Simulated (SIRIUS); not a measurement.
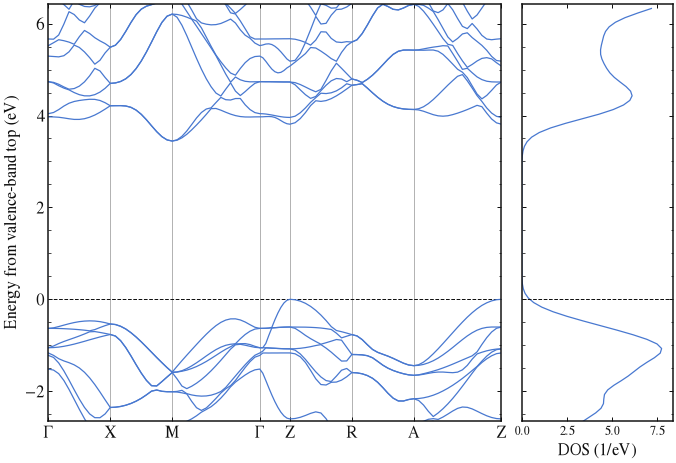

Band structure and density of states. Energies are counted from the top of the valence band. The path runs straight from each named point to the next. The DOS curve is built from the levels of the k mesh with Gaussians 0.55 eV wide, which also blur the band edges; ripples of that width can come from the mesh.

Which Bravais lattice do the labels of the path belong to?

Answer. A primitive tetragonal lattice: the path Γ–X–M–Γ–Z–R–A–Z runs through the special points of its Brillouin zone.

System: CaHBr, space group P4/nmm (No. 129), 6 atoms in the cell.

```cif
data_structure
_symmetry_space_group_name_H-M 'P 1'
_symmetry_Int_Tables_number 1
_cell_length_a 3.8580
_cell_length_b 3.8580
_cell_length_c 7.9110
_cell_angle_alpha 90.000
_cell_angle_beta 90.000
_cell_angle_gamma 90.000
_cell_volume 117.75
loop_
_atom_site_label
_atom_site_type_symbol
_atom_site_fract_x
_atom_site_fract_y
_atom_site_fract_z
_atom_site_occupancy
Br1 Br 0.50000 0.00000 0.33000 1
Br2 Br 0.00000 0.50000 0.67000 1
Ca1 Ca 0.50000 0.00000 0.86000 1
Ca2 Ca 0.00000 0.50000 0.14000 1
H1 H 0.50000 0.50000 0.00000 1
H2 H 0.00000 0.00000 0.00000 1
```

SIRIUS; LDA, all-electron FP-LAPW, no spin polarisation, no spin-orbit coupling, 7×7×4 k mesh, Fermi-Dirac smearing of 0.05 eV.

Read off the fundamental gap and say whether it is direct.

Answer. A wide-gap semiconductor or insulator. The gap along this path is 3.44 eV and indirect, from the valence-band top at Z to the conduction-band bottom at M; the smallest direct gap is 3.81 eV, at Z.

Where is the tallest peak of the filled states in the window?

Answer. Within the window shown, the tallest peak of the filled states lies 1.1 eV under the valence-band top, at about 7.8 states per eV and cell.

How much do the top valence band and the lowest conduction band disperse along the path?

Answer. The top valence band spans 1.6 eV and the lowest conduction band 1.2 eV.

How many bands meet at the valence-band top?

Answer. The top valence level at Z is a single band, not degenerate (spin aside).

Forces of over 1 eV/Å show positions far from the minimum, so gaps and moduli don't describe the material at rest. Spin-orbit coupling is left out, which matters for Br. LDA, GGA and most meta-GGA functionals understate gaps.

The LDA band structure behind this (6 atoms in its input) needed 4.5 min (wall time) on one thread of Intel Xeon Platinum 8488C (Sapphire Rapids). The host was shared, so the time is rough.
